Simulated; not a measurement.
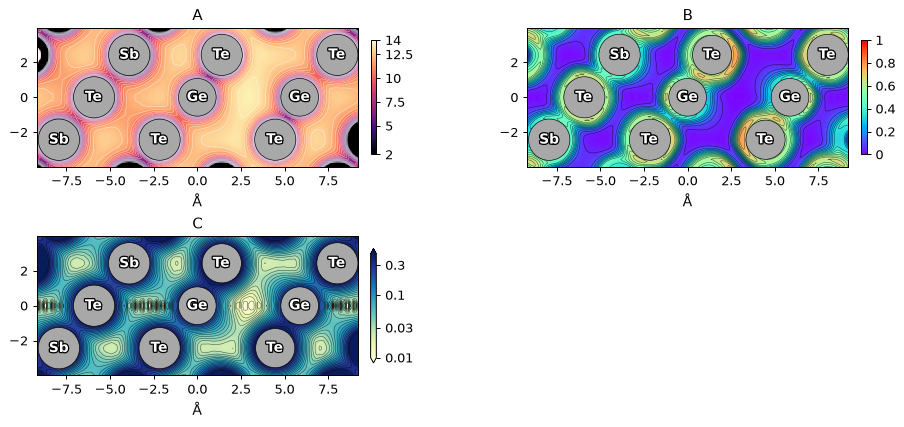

Ge$_{2}$Sb$_{2}$Te$_{5}$: 3 fields on the (110) plane of the conventional cell, with unlabelled colour scales. Grey discs cover the atomic cores.

Space group P-3m1; a cell that goes back to a database of computed crystals (as listed there, or changed since), not necessarily the ambient phase; the program warned that the cutoff is below the recommended one.

All numbers below come from DFT r2SCAN+rVV10, scalar-relativistic, plane waves, PAW.

Match the panels to the quantities (electron localisation function, electrostatic potential energy of an electron and valence pseudo-density).

Answer. Panel A: electrostatic potential energy of an electron (low next to the atoms, rising into the space between them). Panel B: electron localisation function. Panel C: valence pseudo-density. From the grid: Ge–Te (2.81 Å): the density is about 0.37 e/Å³ at the midpoint; the ELF peaks at about 0.70 in the valence shell of Te, 1.3 Å from its nucleus, and is about 0.70 at the midpoint. Sb–Te (3.16 Å): ρ at the midpoint is about 0.24 e/Å³; the ELF peaks at about 0.65 in the valence shell of Te, 1.3 Å from its nucleus, and is about 0.50 at the midpoint.

Run time: a run of the r2SCAN+rVV10 cell relaxation behind this (9 atoms in its input) needed 5.8 min of wall time on 4 threads of Arm Neoverse V1, with a peak memory of 1.9 GiB. The command was `dft run input.yaml --threads 4 --pin off --max-ram 9216MiB --backend cpu --events-out ev --progress --plain --runs-dir out`. The host was shared, so the time is rough. The program was a development build.
